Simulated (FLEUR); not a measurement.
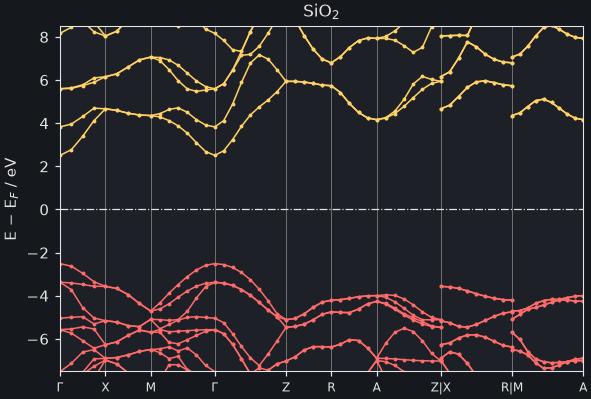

Band structure. Energies are counted from the Fermi level.

Q: Which Bravais lattice do the labels of the path belong to?

A: A primitive tetragonal lattice: the path Γ–X–M–Γ–Z–R–A–Z|X–R|M–A runs through the special points of its Brillouin zone.

Structure: rutile-type SiO2, space group P4_2/mnm, 6 atoms in the cell; a = 4.233 Å, c = 2.693 Å (tetragonal axes).

Method: LDA, all-electron, no spin polarisation, no spin-orbit coupling, 6×6×10 k mesh, Fermi-Dirac smearing of 0.05 eV (FLEUR MaX-R8.1 (later development tree)).

Q: Read off the fundamental gap and say whether it is direct.

A: The bands leave a gap. The gap along this path is 5.02 eV and direct: both edges lie at Γ.

Q: How much do the top valence band and the lowest conduction band disperse along the path?

A: The top valence band spans 2.6 eV and the lowest conduction band 3.5 eV.

Q: How many bands meet at the valence-band top?

A: The top valence level at Γ is a single band, not degenerate (spin aside).

LDA, GGA and most meta-GGA functionals understate gaps. The usual form of SiO2 is α-quartz.

Cost: the LDA band structure behind this (6 atoms in its input) took 3 min of wall time on 4 MPI ranks of Arm Neoverse V1. The command was `inpgen -f crystal.txt -profile fastHighL; mpirun -n 4 fleur_MPI -pe_per_kpt 1; mpirun -n 4 fleur_MPI -pe_per_kpt 1 (bands)`. The host was shared with other jobs, which can slow a run.
